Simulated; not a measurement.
## BaZrO3: 7 runs along one coordinate

System: BaZrO3 (Pm-3m, 5 atoms in the cell).
Method: DFT, r2SCAN, PAW with the program's default frozen-core files, scalar-relativistic; levels at fixed fractional wave vectors of a strained or displaced cell, no spin polarisation.

The 7 runs differ only in the geometry, by an even scaling of the cell at fixed fractional positions. The structure derives from an entry of the Crystallography Open Database.

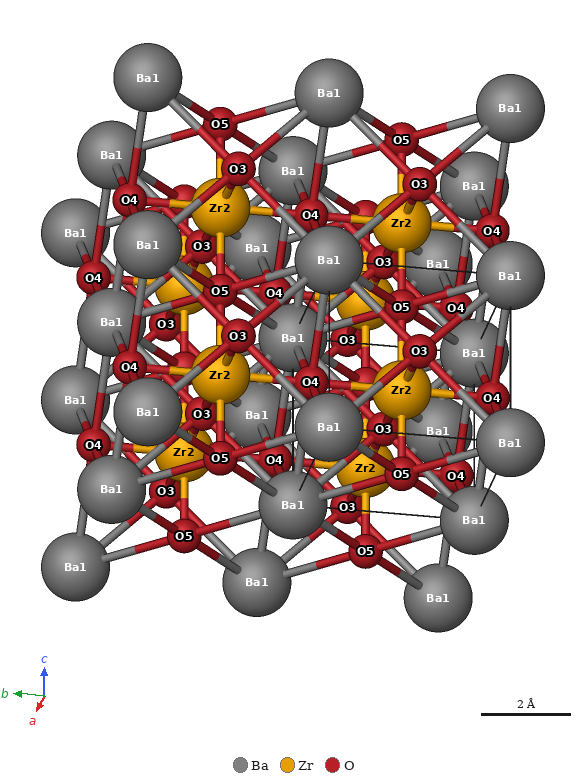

Figure 1. The structure of run 4 (ball-and-stick view of the cell of the calculation, repeated 2 × 2 × 2, seen at an oblique angle; atoms are numbered from 1 in the order of the input).

### Input of run 4
```yaml
crystal:
  lattice:
    - [4.17251367568, 0.0, 0.0]
    - [0.0, 4.17251367568, 0.0]
    - [0.0, 0.0, 4.17251367568]
  atoms:
    - { symbol: Ba, position: [0.0, 0.0, 0.0] }
    - { symbol: Zr, position: [0.5, 0.5, 0.5] }
    - { symbol: O, position: [0.0, 0.5, 0.5] }
    - { symbol: O, position: [0.5, 0.0, 0.5] }
    - { symbol: O, position: [0.5, 0.5, 0.0] }
kpoints:
  mp_grid: { grid: [6, 6, 6] }
scf:
  occupations: { method: fixed }
  convergence: { dr2_threshold: 1.0e-10 }
hamiltonian:
  xc: r2scan
  pseudopotentials: { kind: paw }
output:
  forces: true
  stress: true
  eigenstates:
    kpoints:
      - [0.0, 0.0, 0.0]
      - [0.5, 0.5, 0.5]
      - [-0.5, -0.5, 0.0]
      - [-0.5, 0.0, -0.5]
      - [0.0, -0.5, -0.5]
      - [0.0, -0.5, 0.0]
      - [0.0, 0.0, -0.5]
      - [-0.5, 0.0, 0.0]
  eigenvalues: true
```

Command:
```bash
dft run input.yaml --threads 1 --pin off --max-ram 3072MiB --backend cpu --events-out ev --progress --plain --runs-dir out
```

Lattice vectors (Å) and fractional positions of run 4:
```
   4.172514    0.000000    0.000000
   0.000000    4.172514    0.000000
   0.000000    0.000000    4.172514
Ba  0.000000  0.000000  0.000000
Zr  0.500000  0.500000  0.500000
O   0.000000  0.500000  0.500000
O   0.500000  0.000000  0.500000
O   0.500000  0.500000  0.000000
```

Run 2 differs from it as follows:
```diff
-    - [4.17251367568, 0.0, 0.0]
-    - [0.0, 4.17251367568, 0.0]
-    - [0.0, 0.0, 4.17251367568]
+    - [4.12972667511, 0.0, 0.0]
+    - [0.0, 4.12972667511, 0.0]
+    - [0.0, 0.0, 4.12972667511]
```

### Results, with one run withheld

| run | volume per atom (Å³) | free energy per atom, from the lowest run given (meV) | pressure (GPa) | gap on the mesh (eV) |
| --- | --- | --- | --- | --- |
| 1 | 13.762 | 48.35 | 14.98 | 3.93 |
| 2 | 14.086 | ? | ? | ? |
| 3 | 14.297 | 12.11 | 7.01 | 3.83 |
| 4 | 14.529 | 4.18 | 4.00 | 3.79 |
| 5 | 14.697 | 1.06 | 1.98 | 3.76 |
| 6 | 14.872 | 0.00 | −0.01 | 3.73 |
| 7 | 15.062 | 1.21 | −2.02 | 3.70 |

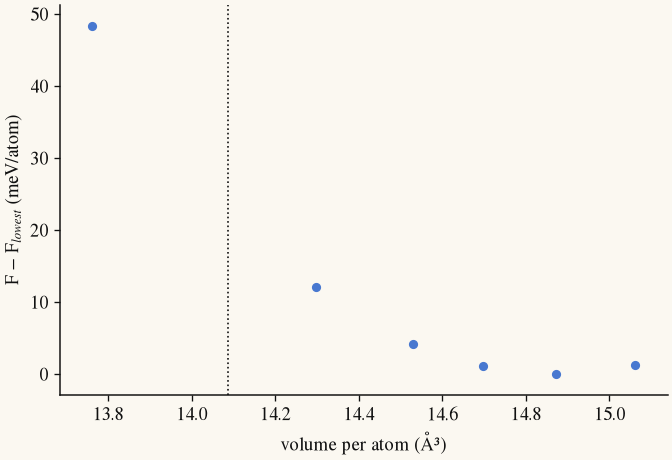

Figure 2. Free energy per atom of the runs given; the dotted line marks run 2.

Estimate the energy of run 2 from the others.

A cubic polynomial in V^(−2/3) (the Birch–Murnaghan form), fitted to the 6 runs given, misses them by under 0.01 meV per atom. With x = V^(−2/3) − 0.16797 Å⁻², it reads F = 4.2504 + 3263.1 x + 6.2769e+05 x² + 6.7298e+05 x³ (meV per atom). At run 2 it gives 23.25 meV per atom, and the run itself gives 23.26. The slope of the fit gives a pressure −dF/dV of 9.96 GPa there, and the run prints 9.97 GPa. The fit has its minimum at 14.872 Å³ per atom, where V d²F/dV² gives 163 GPa: the bulk modulus at this level, since symmetry fixes the shape and the positions. The gap on the mesh goes, without turning, from 3.93 eV in run 1 to 3.70 eV in run 7; run 2 has 3.87 eV. These are gaps of this functional on this mesh, which can miss the band edges; they aren't the measured gap.

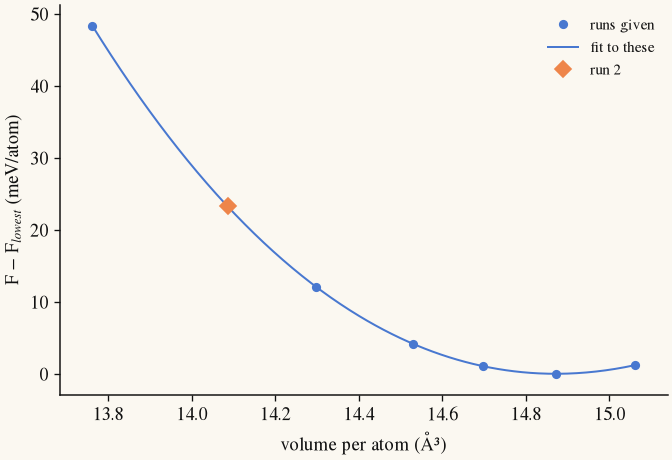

Figure 3. The fit and the withheld run.

### Output, shortened to warnings, some set-up lines, iterations and results (run 2)
```
Basis set: ecut = 500 eV, 1791 PW (Γ), exchange–correlation on 128×128×128 points (64 copies of the dense FFT grid, shifted against one another)
Symmetry: 48 space group operations
k-points: 20 of 216
Initial density: superposition of atomic densities (neutral atoms: chi_scale 0, normalization atom), corrected by the library's trained network
[...]
SCF iter   1: F=—  HF=-11875.180201 eV  |F-HF|=—  |Δ(HF+E_count)|=         —  Δρ=1.17e-2  dr2=1.21e-1  dr2_τ=2.59e-1  ethr=1.77e-3  ⟨swp⟩=4.5  Hψ=2157  notcnv=0  defer=38
SCF iter   2: F=—  HF=-11875.308971 eV  |F-HF|=—  |Δ(HF+E_count)|=   1.29e-1  Δρ=5.53e-3  dr2=9.51e-3  dr2_τ=4.53e-3  ethr=3.03e-4  ⟨swp⟩=2.5  Hψ=1035  notcnv=0  defer=50
SCF iter   3: F=—  HF=-11875.307750 eV  |F-HF|=—  |Δ(HF+E_count)|=   1.22e-3  Δρ=2.27e-3  dr2=2.19e-3  dr2_τ=2.52e-4  ethr=2.38e-5  ⟨swp⟩=2.2  Hψ=926  notcnv=0  defer=55
SCF iter   4: F=—  HF=-11875.307393 eV  |F-HF|=—  |Δ(HF+E_count)|=   3.57e-4  Δρ=3.84e-4  dr2=5.15e-5  dr2_τ=1.18e-5  ethr=5.48e-6  ⟨swp⟩=2.4  Hψ=789  notcnv=0  defer=56
SCF iter   5: F=—  HF=-11875.307413 eV  |F-HF|=—  |Δ(HF+E_count)|=   2.02e-5  Δρ=8.39e-5  dr2=4.54e-6  dr2_τ=3.02e-7  ethr=1.29e-7  ⟨swp⟩=2.0  Hψ=798  notcnv=0  defer=45
SCF iter   6: F=—  HF=-11875.307412 eV  |F-HF|=—  |Δ(HF+E_count)|=   1.59e-6  Δρ=1.67e-5  dr2=1.96e-7  dr2_τ=1.93e-8  ethr=1.13e-8  ⟨swp⟩=2.0  Hψ=820  notcnv=0  defer=22
SCF iter   7: F=—  HF=-11875.307412 eV  |F-HF|=—  |Δ(HF+E_count)|=   7.66e-7  Δρ=2.56e-6  dr2=4.99e-9  dr2_τ=5.35e-10  ethr=4.90e-10  ⟨swp⟩=2.1  Hψ=803  notcnv=0  defer=21
SCF iter   8: F=-11875.307412 eV  HF=-11875.307412 eV  |F-HF|=7.28e-12  |Δ(HF+E_count)|=  1.31e-10  Δρ=3.22e-7  dr2=6.19e-11  dr2_τ=7.26e-12  ethr=1.00e-12  ⟨swp⟩=10.7  …
SCF 1 converged in 8 iterations: F = -11875.307412 eV  dr2 = 6.19e-11
NSCF: frozen V_eff on 8 k-points
SCF converged after 8 iterations
Free energy (F): -11875.307412 eV
Harris-Foulkes:  -11875.307412 eV  (|F-HF|=7.28e-12)
Internal energy: -11875.307412 eV  (E = F + TS)
E sigma→0 (E₀):  -11875.307412 eV
Fermi energy:    10.115455 eV
--- Per-component energies (eV) ---
  E_band       = -94.313562
  E_kinetic    = 1042.686065
  E_local      = -1890.666439  (includes V_loc(G=0)·N_el)
  E_nonlocal   = 272.641049
  E_hartree    = 675.721429
  E_xc         = -540.181603
  E_vxc        = -685.496807  (∫ρ·V_xc dr)
  E_paw        = -8701.354338  (= ΣΔE_a)
  E_vpaw       = -225.170057  (= ΣTr[D̂ρ^β])
  E_aug_tail   = 0.003281  (compensation charges beyond the density's cutoff)
  E_vtau       = 40.246194  (kinetic-family band-sum trace: ∫τ·v_τ [+ j·A + Jᵃ·Aᵃ] dr)
  E_ewald      = -2733.966710
  E_core_change = -0.190148  (= ΣΔE_core)
  E_smearing   = -0.000000  (= −TS)
  E_closure    = 0.000000  (closes the sum)
  Σ components = -11875.307412   (vs F -11875.307412, Δ=0.00e0)
--- Forces (eV/Å), atoms counted from 1 ---
  atom   1  Ba    -0.00000000     0.00000000    -0.00000000
  atom   2  Zr    -0.00000000     0.00000000    -0.00000000
  atom   3  O      0.00000000    -0.00000000     0.00000000
  atom   4  O     -0.00000000    -0.00000000     0.00000000
  atom   5  O     -0.00000000    -0.00000000     0.00000000
  max |Σ_I F_I| component: 6.44e-30 eV/Å
--- Stress (GPa, compression-positive) ---
        9.967419       0.000000       0.000000
        0.000000       9.967419       0.000000
        0.000000       0.000000       9.967419
  P = ⅓ Tr σ = 9.9674 GPa (99.674 kbar)
```

Timing: 7 timed runs behind this (inputs of 5 atoms) took 5.5 to 9.6 s of wall time each (median 6.2 s), on one thread of Intel Xeon Platinum 8488C (Sapphire Rapids). The hosts were shared, and the program was a development build.
